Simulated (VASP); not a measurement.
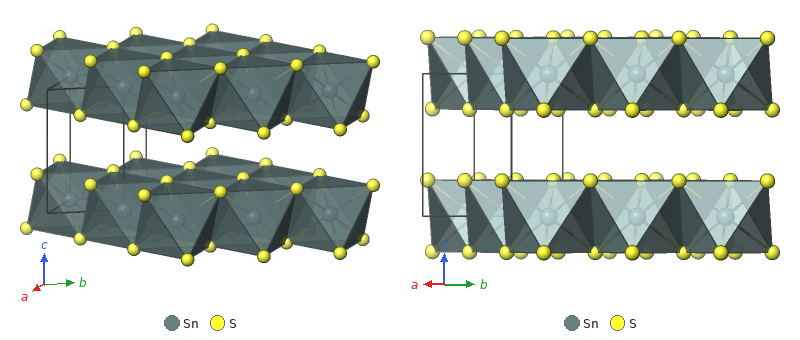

Polyhedra are drawn about Sn (bonds: S–Sn below 2.9 Å); other atoms are plain spheres. Two views of the same piece.

System SnS2 (space group P-3m1, No. 164); source of the atomic positions: the end point of a relaxation with VASP Kohn-Sham DFT of a periodic cell, rev-vdW-DF2, VASP PAW PBE potentials, recommended in VASP.

What figure surrounds each Sn atom, and what does it share with the other drawn polyhedra?

Sn: SnS6 octahedron, sharing edges with six neighbours.

What is the connectivity of the polyhedra: isolated, groups, chains, layers or framework?

They form layers of edge-sharing octahedra parallel to (001).

Time and hardware: the rev-vdW-DF2 cell relaxation behind this (3 atoms in its input) took 5.9 min of wall time on one MPI rank of Intel Xeon Platinum 8259CL (Skylake/Cascade Lake). The host was shared with other jobs, which can slow a run.
